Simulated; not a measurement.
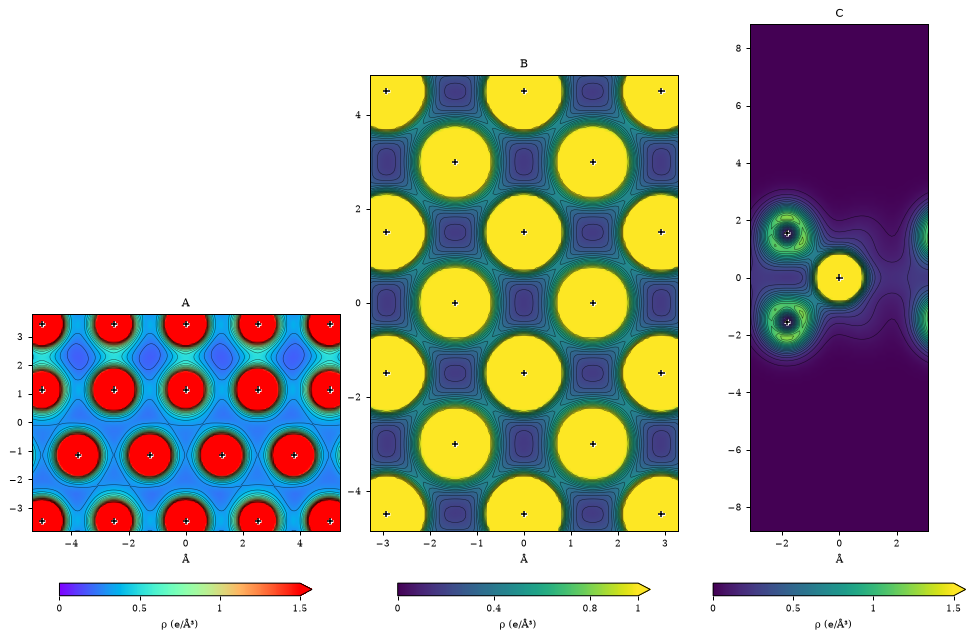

The valence pseudo-density of 3 systems, each on a plane through atoms (crosses mark nuclei in the plane).

All numbers below come from DFT r2SCAN, scalar-relativistic, plane waves, PAW.

System 1: Ni₂Ge, the (110) plane of the conventional cell. Space group P6₃/mmc; a cell that goes back to a database of computed crystals (as listed there, or changed since), not necessarily the ambient phase; computed without spin polarisation.

System 2: WS₂, the (100) plane of the conventional cell. Space group C2; a cell that goes back to a database of computed crystals (as listed there, or changed since), not necessarily the ambient phase.

```yaml
crystal:
  lattice:
    - [-3.18110, 0.00000, 0.00000]
    - [0.00000, -5.50982, 0.00000]
    - [0.50852, 0.00000, 16.95074]
  atoms:
    - { symbol: W, position: [0.00000, 0.66666, 0.00000] }
    - { symbol: W, position: [0.50000, 0.16666, 0.00000] }
    - { symbol: S, position: [0.48533, 0.83333, 0.90803] }
    - { symbol: S, position: [0.98533, 0.33333, 0.90803] }
    - { symbol: S, position: [0.51467, 0.83333, 0.09197] }
    - { symbol: S, position: [0.01467, 0.33333, 0.09197] }
```

System 3: Ti₃O₄, the (010) plane of the conventional cell. Space group Cmmm; a cell that goes back to a database of computed crystals (as listed there, or changed since), not necessarily the ambient phase; computed without spin polarisation.

**Which map belongs to which system?**

Panel A is system 1, Ni₂Ge: the plane holds Ni and Ge. Ni–Ge (2.30 Å): ρ at the midpoint is about 0.51 e/Å³. Panel B is system 3, Ti₃O₄: the plane holds Ti and O. Ti–Ti (2.92 Å): ρ is about 0.18 e/Å³ halfway. Panel C is system 2, WS₂: the plane holds W and S. W–S (2.41 Å): ρ is about 0.64 e/Å³ halfway.

Wall-clock times: r2SCAN single point (7 atoms), 61 s on 2 threads of Intel Xeon at 2.5 GHz (Skylake/Cascade Lake); r2SCAN cell relaxation (6 atoms), 3.4 min on one thread of Intel Xeon Platinum 8259CL (Skylake/Cascade Lake); r2SCAN relaxation (3 atoms), 6.7 min on one thread of Intel Xeon at 2.5 GHz (Skylake/Cascade Lake). The times give a sense of scale, and aren't a controlled comparison. The hosts were shared, and the program was a development build.
